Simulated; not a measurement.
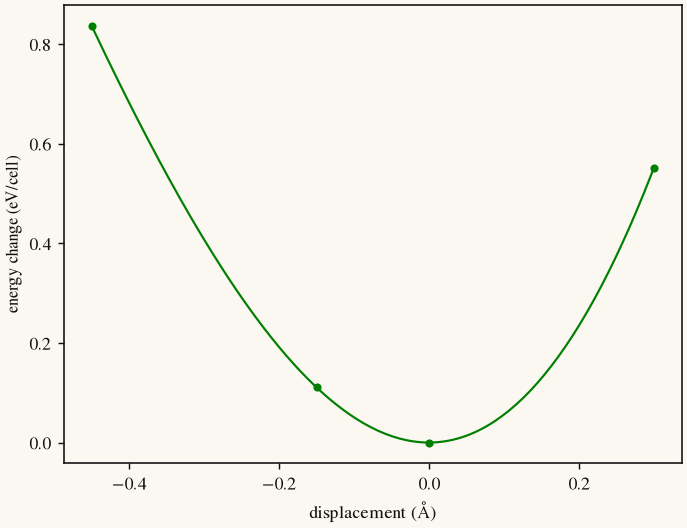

Plotted: energy change against displacement for Ge, space group P6_3/mmc (No. 194).

Structure:
```yaml
crystal:
  lattice:
    - [3.99697, 0.00000, 0.00000]
    - [-1.99848, 3.46148, 0.00000]
    - [0.00000, 0.00000, 6.59637]
  atoms:
    - { symbol: Ge, position: [0.66667, 0.33333, 0.06291] }
    - { symbol: Ge, position: [0.33333, 0.66667, 0.56291] }
    - { symbol: Ge, position: [0.66667, 0.33333, 0.43709] }
    - { symbol: Ge, position: [0.33333, 0.66667, 0.93709] }
```

How it was computed, with an electronic-structure code: one atom of a crystal moved along a line, all else fixed, by plane-wave density functional theory with PAW datasets, free energies less that of the undisturbed cell, pressure positive in compression; scalar-relativistic. Level: PBEsol, no spin polarisation.

| setting | value |
| --- | --- |
| wave cutoff | 420 eV |
| k mesh | 12×12×8 |
| occupations | Gaussian |
| smearing width | 0.15 eV |
| k shift | (0, 0, 0) (mesh steps) |
| start | relaxed |
| moved atom | 1 |
| direction | (0.7071, 0.7071, 0) (Cartesian unit vector) |

From this curve and the settings, what does the calculation give for the force along the direction (sum over moved atoms) and pressure at the same points?

The force along the direction (sum over moved atoms) falls from 3.22 eV/Å at displacement −0.45 Å to −3.95 eV/Å at 0.30 Å, and changes sign near 0.00 Å. The pressure goes from 2.396 GPa at displacement −0.45 Å to 1.712 GPa at 0.30 Å, not monotonically, with a low of −0.006 GPa at 0.00 Å.

```json
{"displacement (Å)": "-0.45", "force along the direction (sum over moved atoms) (eV/Å)": "3.22", "pressure (GPa)": "2.396"}
{"displacement (Å)": "-0.15", "force along the direction (sum over moved atoms) (eV/Å)": "1.42", "pressure (GPa)": "0.315"}
{"displacement (Å)": "0.00", "force along the direction (sum over moved atoms) (eV/Å)": "0.00", "pressure (GPa)": "-0.006"}
{"displacement (Å)": "0.30", "force along the direction (sum over moved atoms) (eV/Å)": "-3.95", "pressure (GPa)": "1.712"}
```

Timing: 4 of the runs behind this (PBEsol single point; inputs of 4 atoms) needed 7.2 s to 1.9 min of wall time each, on 1 to 2 threads of AMD EPYC 7R43 (Zen 3) or Intel Xeon Platinum 8488C (Sapphire Rapids). Launch command of the longest: `dft run input.yaml --threads 1 --pin off --max-ram 2560MiB --backend cpu --events-out ev --progress --plain --runs-dir out`. The hosts were shared, and the program was a development build.
